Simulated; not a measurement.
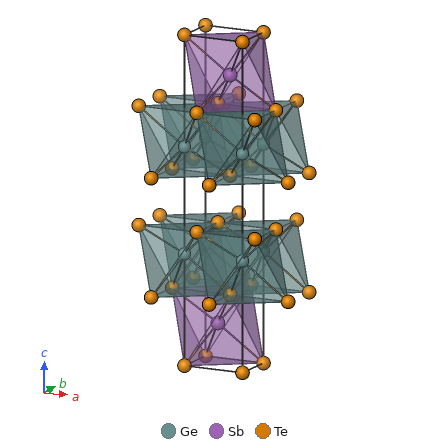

System: Ge₂Sb₂Te₅, space group P-3m1 (No. 164). The picture shows the cell.

Starting cell:
```xyz
9
Lattice="4.2017 0.0000 0.0000 -2.1009 3.6388 0.0000 0.0000 0.0000 17.1061" Properties=species:S:1:pos:R:3 pbc="T T T"
Ge    0.0000    0.0000    5.7837
Ge    0.0000    0.0000   11.3224
Sb    0.0000    2.4259    1.9962
Sb    2.1009    1.2129   15.1099
Te    0.0000    0.0000    0.0000
Te    0.0000    2.4259   13.3608
Te    2.1009    1.2129    3.7452
Te    0.0000    2.4259    7.1962
Te    2.1009    1.2129    9.9099
```

Calculation: all atoms of one element of a crystal moved along a line, all else fixed, by plane-wave density functional theory with PAW datasets, free energies less that of the undisturbed cell, pressure positive in compression; scalar-relativistic. Level: PBEsol, no spin polarisation.

wave cutoff 420 eV; k mesh 12×12×4; occupations Gaussian; smearing width 0.15 eV; k shift (0, 0, 0) (mesh steps); start relaxed; moved element Sb; direction (1, 0, 0) (Cartesian unit vector).

Describe the result: the energy change, force along the direction (sum over moved atoms) and pressure against displacement. The displacement takes the values −0.100, −0.050, 0.000, 0.025, 0.075 Å.

The energy rises on both sides of the starting structure, which is therefore the lowest of these points. The energy change is 0.0246 eV/cell at displacement −0.100 Å and 0.0138 eV/cell at 0.075 Å; the lowest computed point is at displacement 0.000 Å (0.0000 eV/cell). The force along the direction (sum over moved atoms) falls from 0.4978 eV/Å at displacement −0.100 Å to −0.3698 eV/Å at 0.075 Å, and changes sign near 0.000 Å. The pressure goes from 0.083 GPa at displacement −0.100 Å to 0.045 GPa at 0.075 Å, not monotonically, with a low of −0.004 GPa at 0.000 Å.

| displacement (Å) | energy change (eV/cell) | force along the direction (sum over moved atoms) (eV/Å) | pressure (GPa) |
| --- | --- | --- | --- |
| −0.100 | 0.0246 | 0.4978 | 0.083 |
| −0.050 | 0.0061 | 0.2448 | 0.018 |
| 0.000 | 0.0000 | 0.0000 | −0.004 |
| 0.025 | 0.0015 | −0.1218 | 0.001 |
| 0.075 | 0.0138 | −0.3698 | 0.045 |

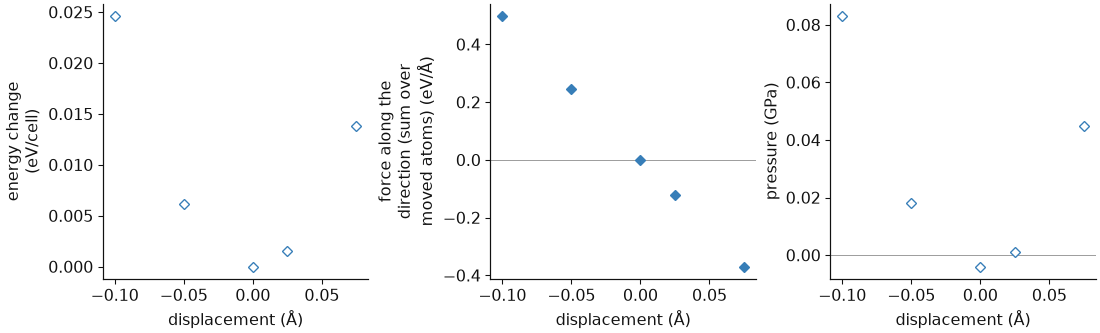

Time and hardware: 5 of the runs behind this (PBEsol single point; inputs of 9 atoms) took 35 to 83 s of wall time each (median 82 s), on 2 threads of AMD EPYC 7R43 (Zen 3) or Intel Xeon 6975P-C (Granite Rapids). Launch command: `dft run input.yaml --threads 2 --pin off --max-ram 5120MiB --backend cpu --events-out ev --progress --plain --runs-dir out`. The hosts were shared, and the program was a development build.
